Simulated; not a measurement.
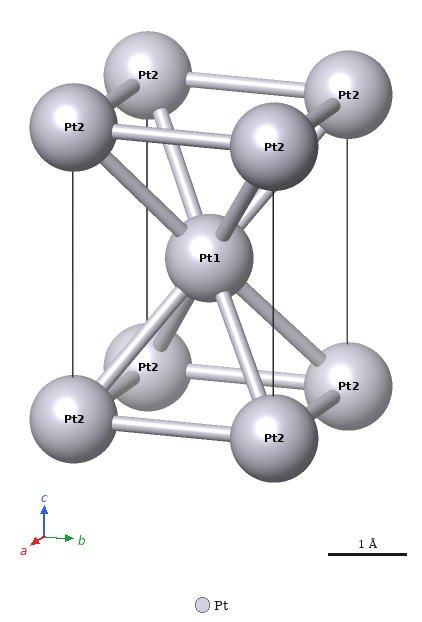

Fig. 1: The structure as given in the input (ball-and-stick view of the cell of the calculation, seen slightly off an axis; atoms are numbered from 1 in the order of the input). An atom can appear more than once, as a periodic image. Near neighbours in the periodic cell (some may lie outside the picture): Pt has 12 Pt at 2.74 to 2.80 Å.

## Pt: a failed or faulty run and its cure

System: Pt (Pmmn, 2 atoms in the cell).
Method of run A: DFT, PBEsol, plane waves, PAW, PAW set soft_1, no spin polarisation.

The structure derives from an entry of the Crystallography Open Database. Some settings of this run were made unusual or wrong on purpose. Text and figures count atoms from 1; the logs count them from 0 in places.

## Input file, run A
```yaml
crystal:
  lattice:
    - [0.0, -1.9589709029, -1.9589709029]
    - [0.0, 1.9589709029, -1.9589709029]
    - [3.9179418058, 0.0, 0.0]
  atoms:
    - { symbol: Pt, position: [0.5113324807, 0.5, 0.5] }
    - { symbol: Pt, position: [-0.0113324807, 0.0, 0.0] }
basis:
  ecutwfc: 420
  ecutrho_ratio: 1
kpoints:
  mp_grid: { grid: [16, 16, 12] }
hamiltonian:
  xc: pbesol
  pseudopotentials: { kind: paw, paw: { folder: soft_1 } }
scf:
  occupations: { method: gaussian, width: 0.15 }
  max_iter: 100
output:
  forces: true
  eigenvalues: true
  stress: true
```

Command:
```bash
dft run input.yaml --threads 2 --pin off --max-ram 4096MiB --backend cpu --events-out ev --progress --plain --runs-dir out
```

Hardware: 2 threads of Arm Neoverse N1, 98 GiB of memory available, shared host.

## Output, shortened to warnings, some set-up lines, iterations and results (run A)
```
Warning: basis.ecutrho_ratio = 1 (ecutrho = 420 eV) is below the records' recommended 1680 eV
Warning: [file] the record states the generating functional pbe (its physics header spells it `PBE`), which answers neither for hamiltonian.xc's functional nor for the pbesol family's — results may be inconsistent (PPs are generated against a specific XC)
Basis set: ecut = 420 eV, 585 PW (Γ), exchange–correlation on 32×32×40 points (8 copies of the dense FFT grid, shifted against one another)
Symmetry: 8 space group operations
k-points: 567 of 3072
Initial density: superposition of atomic densities (chi_scale 0.1, normalization cell)
[...]
SCF iter   1: F=—  HF=-24771.680336 eV  |F-HF|=—  |Δ(HF+E_count)|=         —  Δρ=9.33e-2  dr2=2.50e0  ethr=3.10e-3  ⟨swp⟩=4.2  Hψ=45782  notcnv=0
SCF iter   2: F=—  HF=-24771.066753 eV  |F-HF|=—  |Δ(HF+E_count)|=   6.14e-1  Δρ=4.90e-2  dr2=6.72e-1  ethr=3.10e-3  ⟨swp⟩=2.8  Hψ=23793  notcnv=0
SCF iter   3: F=—  HF=-24770.859212 eV  |F-HF|=—  |Δ(HF+E_count)|=   2.08e-1  Δρ=6.91e-3  dr2=6.98e-3  ethr=1.87e-3  ⟨swp⟩=2.0  Hψ=20203  notcnv=0
SCF iter   4: F=—  HF=-24770.858926 eV  |F-HF|=—  |Δ(HF+E_count)|=   2.86e-4  Δρ=9.79e-4  dr2=2.66e-4  ethr=1.94e-5  ⟨swp⟩=1.3  Hψ=17692  notcnv=0
SCF iter   5: F=—  HF=-24770.858918 eV  |F-HF|=—  |Δ(HF+E_count)|=   8.08e-6  Δρ=3.01e-4  dr2=1.95e-5  ethr=7.39e-7  ⟨swp⟩=2.3  Hψ=19230  notcnv=0
SCF iter   6: F=—  HF=-24770.858849 eV  |F-HF|=—  |Δ(HF+E_count)|=   6.87e-5  Δρ=4.72e-5  dr2=4.72e-7  ethr=5.41e-8  ⟨swp⟩=2.8  Hψ=22241  notcnv=0
SCF iter   7: F=-24770.858849 eV  HF=-24770.858849 eV  |F-HF|=5.05e-9  |Δ(HF+E_count)|=   3.33e-8  Δρ=7.66e-6  dr2=1.24e-8  ethr=2.78e-10  ⟨swp⟩=4.1  Hψ=41983  notcnv=0
SCF 1 converged in 7 iterations: F = -24770.858849 eV  dr2 = 1.24e-8
SCF converged after 7 iterations
Free energy (F): -24770.858849 eV
Harris-Foulkes:  -24770.858849 eV  (|F-HF|=5.05e-9)
Internal energy: -24770.815248 eV  (E = F + TS)
E sigma→0 (E₀):  -24770.837048 eV
Entropy (-TS):   -0.043601 eV (-21.801 meV/atom)
Fermi energy:    23.337338 eV
--- Per-component energies (eV) ---
  E_band       = -261.445557
  E_kinetic    = 1192.912028
  E_local      = -2845.079605  (includes V_loc(G=0)·N_el)
  E_nonlocal   = 414.779316
  E_hartree    = 1078.648947
  E_xc         = -462.028178
  E_vxc        = -541.824686  (∫ρ·V_xc dr)
  E_paw        = -18691.745011  (= ΣΔE_a)
  E_vpaw       = -639.685655  (= ΣTr[D̂ρ^β])
  E_aug_tail   = 0.159596  (compensation charges beyond the density's cutoff)
  E_ewald      = -5459.036403
  E_core_change = 0.574062  (= ΣΔE_core)
  E_smearing   = -0.043601  (= −TS)
  E_closure    = 0.000000  (closes the sum)
  Σ components = -24770.858849   (vs F -24770.858849, Δ=0.00e0)
--- Forces (eV/Å), atoms counted from 1 ---
  atom   1  Pt     0.00000000     0.30068134     0.30068134
  atom   2  Pt     0.00000000    -0.30068134    -0.30068134
  max |Σ_I F_I| component: 5.55e-17 eV/Å
--- Stress (GPa, compression-positive) ---
        3.115736       0.000000       0.000000
        0.000000       2.887157      -0.157472
        0.000000      -0.157472       2.887157
  P = ⅓ Tr σ = 2.9634 GPa (29.634 kbar)
settings of this run that can trade accuracy for cost: basis.ecutrho_ratio < 4. Do not mix this run's numbers with those of runs without the same settings; the input reference describes each key
```

**Diagnose this run and give a change of the input that cures it.**

The input was spoiled on purpose: a density cutoff below the usual four times the waves' (`basis.ecutrho_ratio`). The density grid cannot represent the products of the waves. The program still converged; that alone doesn't make its numbers results for the intended system. The program warns: the cutoff is below the recommended one; the PAW datasets were made with another functional.

A run of the same system that converges differs from this input as follows (lines with − go, lines with + come):
```diff
-  ecutrho_ratio: 1
-  max_iter: 100
```

## Output, shortened to warnings, some set-up lines, iterations and results (run B)
```
Warning: [file] the record states the generating functional pbe (its physics header spells it `PBE`), which answers neither for hamiltonian.xc's functional nor for the pbesol family's — results may be inconsistent (PPs are generated against a specific XC)
Basis set: ecut = 420 eV, 585 PW (Γ), exchange–correlation on 40×40×54 points (8 copies of the dense FFT grid, shifted against one another)
Symmetry: 8 space group operations
k-points: 567 of 3072
Initial density: superposition of atomic densities (chi_scale 0.1, normalization cell)
[...]
SCF iter   1: F=—  HF=-24771.604250 eV  |F-HF|=—  |Δ(HF+E_count)|=         —  Δρ=9.30e-2  dr2=2.47e0  ethr=3.10e-3  ⟨swp⟩=4.2  Hψ=45806  notcnv=0
SCF iter   2: F=—  HF=-24770.985329 eV  |F-HF|=—  |Δ(HF+E_count)|=   6.19e-1  Δρ=4.85e-2  dr2=6.56e-1  ethr=3.10e-3  ⟨swp⟩=2.7  Hψ=23730  notcnv=0
SCF iter   3: F=—  HF=-24770.779314 eV  |F-HF|=—  |Δ(HF+E_count)|=   2.06e-1  Δρ=6.78e-3  dr2=6.77e-3  ethr=1.82e-3  ⟨swp⟩=2.0  Hψ=20197  notcnv=0
SCF iter   4: F=—  HF=-24770.779051 eV  |F-HF|=—  |Δ(HF+E_count)|=   2.63e-4  Δρ=9.53e-4  dr2=2.54e-4  ethr=1.88e-5  ⟨swp⟩=1.2  Hψ=17313  notcnv=0
SCF iter   5: F=—  HF=-24770.779043 eV  |F-HF|=—  |Δ(HF+E_count)|=   7.92e-6  Δρ=2.83e-4  dr2=1.70e-5  ethr=7.07e-7  ⟨swp⟩=2.1  Hψ=18264  notcnv=0
SCF iter   6: F=—  HF=-24770.779047 eV  |F-HF|=—  |Δ(HF+E_count)|=   3.99e-6  Δρ=4.49e-5  dr2=4.19e-7  ethr=4.73e-8  ⟨swp⟩=2.5  Hψ=21453  notcnv=0
SCF iter   7: F=-24770.779047 eV  HF=-24770.779047 eV  |F-HF|=3.76e-9  |Δ(HF+E_count)|=   2.69e-8  Δρ=7.15e-6  dr2=1.00e-8  ethr=2.78e-10  ⟨swp⟩=4.2  Hψ=41908  notcnv=0
SCF 1 converged in 7 iterations: F = -24770.779047 eV  dr2 = 1.00e-8
SCF converged after 7 iterations
Free energy (F): -24770.779047 eV
Harris-Foulkes:  -24770.779047 eV  (|F-HF|=3.76e-9)
Internal energy: -24770.735080 eV  (E = F + TS)
E sigma→0 (E₀):  -24770.757064 eV
Entropy (-TS):   -0.043966 eV (-21.983 meV/atom)
Fermi energy:    23.318057 eV
--- Per-component energies (eV) ---
  E_band       = -261.189952
  E_kinetic    = 1193.923336
  E_local      = -2845.672421  (includes V_loc(G=0)·N_el)
  E_nonlocal   = 414.301790
  E_hartree    = 1079.181040
  E_xc         = -462.292660
  E_vxc        = -542.164006  (∫ρ·V_xc dr)
  E_paw        = -18691.716043  (= ΣΔE_a)
  E_vpaw       = -639.939216  (= ΣTr[D̂ρ^β])
  E_aug_tail   = 0.002218  (compensation charges beyond the density's cutoff)
  E_ewald      = -5459.036403
  E_core_change = 0.574062  (= ΣΔE_core)
  E_smearing   = -0.043966  (= −TS)
  E_closure    = -0.000000  (closes the sum)
  Σ components = -24770.779047   (vs F -24770.779047, Δ=0.00e0)
--- Forces (eV/Å), atoms counted from 1 ---
  atom   1  Pt     0.00000000     0.26589998     0.26589998
  atom   2  Pt     0.00000000    -0.26589998    -0.26589998
  max |Σ_I F_I| component: 5.55e-17 eV/Å
--- Stress (GPa, compression-positive) ---
        0.499804       0.000000       0.000000
        0.000000       0.333471      -0.094078
        0.000000      -0.094078       0.333471
  P = ⅓ Tr σ = 0.3889 GPa (3.889 kbar)
```

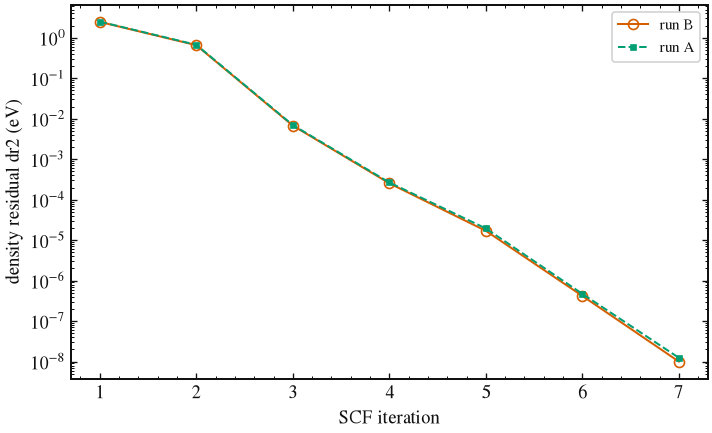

Fig. 2: Convergence of the two runs: density residual dr2 against the SCF iteration. Run B takes 7 iterations in all, and run A takes 7.

## The two runs side by side

```csv
quantity,run A,run B
outcome,converged,converged
free energy per atom (eV),−12385.4294,−12385.3895
"energy per atom, smearing taken to zero (eV)",−12385.4185,−12385.3785
gap on the mesh (eV),0.00,0.00
pressure (GPa),2.96,0.39
largest force (eV/Å),0.425,0.376
SCF iterations,7,7
irreducible k-points,567,567
plane waves at Γ,585,585
wall time (shared host),20 s,14 s
```

The free energy of run B is 39.9 meV per atom higher, which comes mainly from the change of cutoff or grids; a solver setting shouldn't move a converged energy. The pressure goes from 2.96 to 0.39 GPa. The largest force goes from 0.425 to 0.376 eV/Å. The number of SCF iterations is the same.

Notes on run B: The program warns: the PAW datasets were made with another functional. Spin–orbit coupling is left out, which matters for Pt.
